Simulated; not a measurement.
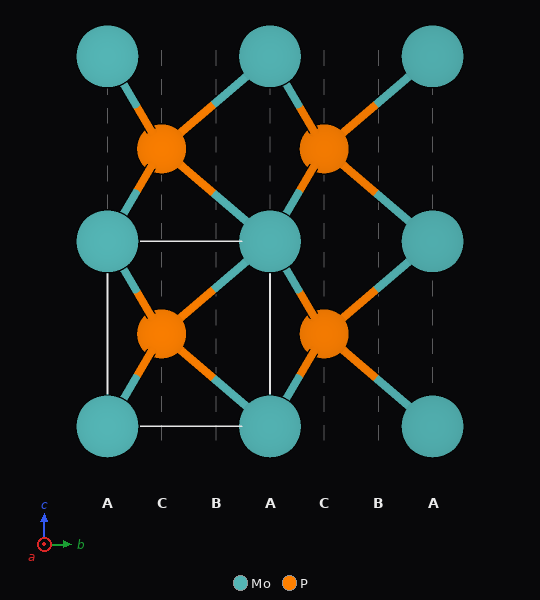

The picture looks along a close-packed row of the hexagonal mesh; c points upwards. The dashed lines mark the three columns A (0, 0), B (1/3, 2/3) and C (2/3, 1/3). The sequence starts with the first layer at or above the cell's origin.

The compound is MoP, taken as the end point of a relaxation with DFT PBE, scalar-relativistic, plane waves, PAW.

List the layers of one repeat.

Mo(A) – P(C) (two layers in 3.20 Å).

Time and hardware: the PBE cell relaxation behind this took 55 s of wall time on one thread of Intel Xeon 6975P-C (Granite Rapids). Shared host; development build.
